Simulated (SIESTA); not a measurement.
## GaAs: 7 runs along one coordinate

System: GaAs (F-43m, 2 atoms in the cell).
Method: Kohn-Sham DFT of a periodic cell, LDA, PseudoDojo 0.4 standard, converted to PSML, no spin polarisation (SIESTA 5.4.2).

The 7 runs differ only in the geometry, by an even scaling of the cell at fixed fractional positions. The structure derives from an entry of the Crystallography Open Database.

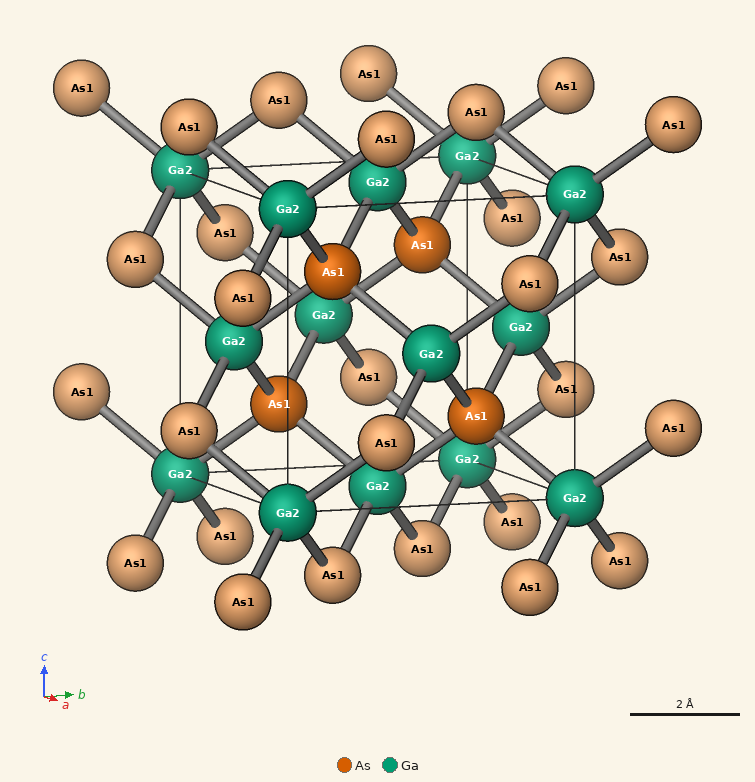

Figure 1. The structure of run 4 (ball-and-stick view of the cell 4 times as large as that of the calculation, set on its symmetry axes, seen slightly off an axis; neighbours outside the cell are drawn fainter; atoms are numbered from 1 in the order of the input). An atom can appear more than once, as a periodic image.

### Input of run 4
```
SystemName                      GaAs
SystemLabel                     GaAs
NumberOfSpecies                 2
NumberOfAtoms                   2
%block ChemicalSpeciesLabel
  1  33 As
  2  31 Ga
%endblock ChemicalSpeciesLabel

LatticeConstant                 1.0 Ang
%block LatticeVectors
     0.0000000000     2.8268500000     2.8268500000
     2.8268500000     0.0000000000     2.8268500000
     2.8268500000     2.8268500000     0.0000000000
%endblock LatticeVectors
AtomicCoordinatesFormat         Fractional
%block AtomicCoordinatesAndAtomicSpecies
     0.7500000000     0.7500000000     0.7500000000  1  As
     0.0000000000     0.0000000000     0.0000000000  2  Ga
%endblock AtomicCoordinatesAndAtomicSpecies

%block kgrid.MonkhorstPack
    8   0   0  0.0
    0   8   0  0.0
    0   0   8  0.0
%endblock kgrid.MonkhorstPack
XC.Functional                   LDA
XC.Authors                      PW92
PAO.BasisSize                   DZP
PAO.EnergyShift                 0.003 Ry
Mesh.Cutoff                     800 Ry
OccupationFunction              FD
ElectronicTemperature           0.05 eV
MaxSCFIterations                120
SCF.MustConverge                false
SCF.Mixer.Method                Pulay
SCF.Mixer.Weight                0.25
SCF.Mixer.History               8
SCF.DM.Tolerance                5.0e-05
SCF.H.Tolerance                 1.0e-03 eV
WriteForces                     true
Charge.Mulliken                 end
BandLinesScale                  ReciprocalLatticeVectors
%block BandLines
    1    0.000000   0.000000   0.000000  \Gamma
   12    0.500000   0.000000   0.500000  X
    6    0.500000   0.250000   0.750000  W
    4    0.375000   0.375000   0.750000  K
   13    0.000000   0.000000   0.000000  \Gamma
   11    0.500000   0.500000   0.500000  L
    8    0.625000   0.250000   0.625000  U
    4    0.500000   0.250000   0.750000  W
    9    0.500000   0.500000   0.500000  L
    8    0.375000   0.375000   0.750000  K
    1    0.625000   0.250000   0.625000  U
    4    0.500000   0.000000   0.500000  X
%endblock BandLines
%block PAO.Basis
  As 4
  n=4 0 2
    5.501 0.000
  n=4 1 2
    7.297 0.000
  n=3 2 2
    2.890 0.000
  n=4 2 1
    7.297
  Ga 4
  n=4 0 2
    6.549 0.000
  n=4 1 2
    9.260 0.000
  n=3 2 2
    3.582 0.000
  n=4 2 1
    9.260
%endblock PAO.Basis
```

Command:
```bash
siesta GaAs.fdf > GaAs.out 2>&1
```

Lattice vectors (Å) and fractional positions of run 4:
```
   0.000000    2.826850    2.826850
   2.826850    0.000000    2.826850
   2.826850    2.826850    0.000000
As  0.750000  0.750000  0.750000
Ga  0.000000  0.000000  0.000000
```

Run 5 has the same physical settings and fractional positions; its lattice vectors (Å) are:
```
   0.000000    2.845571    2.845571
   2.845571    0.000000    2.845571
   2.845571    2.845571    0.000000
```

### Results, with one run withheld

```csv
run,volume per atom (Å³),"free energy per atom, from the lowest run given (meV)",pressure (GPa),gap on the mesh (eV)
1,21.234,10.29,3.69,0.95
2,21.686,2.61,1.80,0.76
3,22.138,0.00,0.09,0.59
4,22.590,1.90,−1.43,0.42
5,23.041,?,?,?
6,23.493,17.34,−3.92,0.11
7,23.945,29.89,−4.94,0.00
```

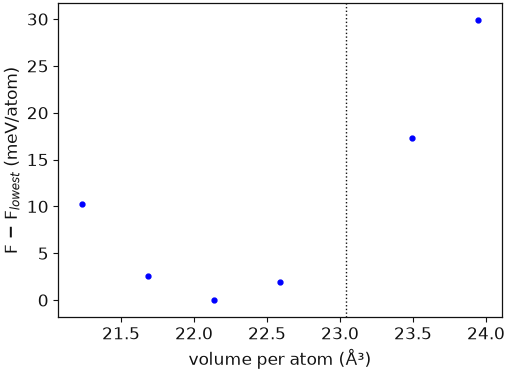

Figure 2. Free energy per atom of the runs given; the dotted line marks run 5.

What should run 5 give?

A cubic polynomial in V^(−2/3) (the Birch–Murnaghan form), fitted to the 6 runs given, misses them by at most 0.03 meV per atom. With x = V^(−2/3) − 0.12554 Å⁻², it reads F = 1.0828 − 1808.3 x + 7.4486e+05 x² + 3.0739e+06 x³ (meV per atom). At run 5 it gives 7.85 meV per atom, and the run itself gives 7.84. The slope of the fit gives a pressure −dF/dV of −2.75 GPa there, and the run prints −2.75 GPa. The fit has its minimum at 22.162 Å³ per atom, where V d²F/dV² gives 78 GPa: the bulk modulus at this level, since symmetry fixes the shape and the positions. The gap on the mesh goes, without turning, from 0.95 eV in run 1 to 0.00 eV in run 7; run 5 has 0.26 eV. These are gaps of this functional on this mesh, which can miss the band edges; they aren't the measured gap.

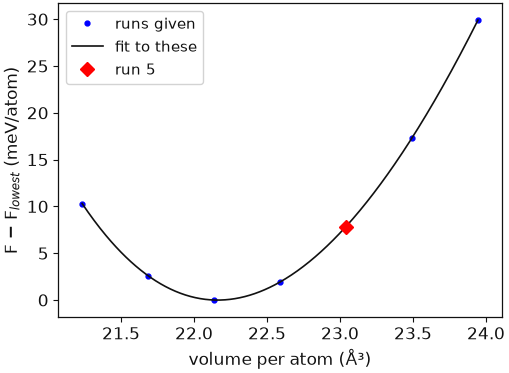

Figure 3. The fit and the withheld run.

### Some lines of the output (run 5)
```
[...]
outcell: Cell volume (Ang**3)        :     46.0828
stepf: Fermi-Dirac step function
siesta: Etot    =     -4961.395659
siesta: FreeEng =     -4961.395674
        iscf     Eharris(eV)        E_KS(eV)     FreeEng(eV)     dDmax    Ef(eV) dHmax(eV)
siesta: E_KS(eV) =            -4961.5843
siesta: E_KS - E_eggbox =     -4961.5843
siesta: Etot    =     -4961.584265
siesta: FreeEng =     -4961.584446
siesta:         Fermi =      -5.038590
siesta: Cell volume =         46.082758 Ang**3
    Orbital volume contribution        =           2.635740 eV
```

Notes: Points of doubt noted for this run: mulliken charges of long orbitals. With a small basis of atomic orbitals these values can differ much from converged plane-wave results.

Wall times with 2 atoms in the input: LDA single point (6 runs), 57 to 74 s each; LDA band structure, 68 s. They ran on one thread of Arm Neoverse V2. Launch command of the longest: `siesta < GaAs.fdf > GaAs.out 2>&1`. Each time covers all that its run computed. The hosts were shared, so the times are rough.
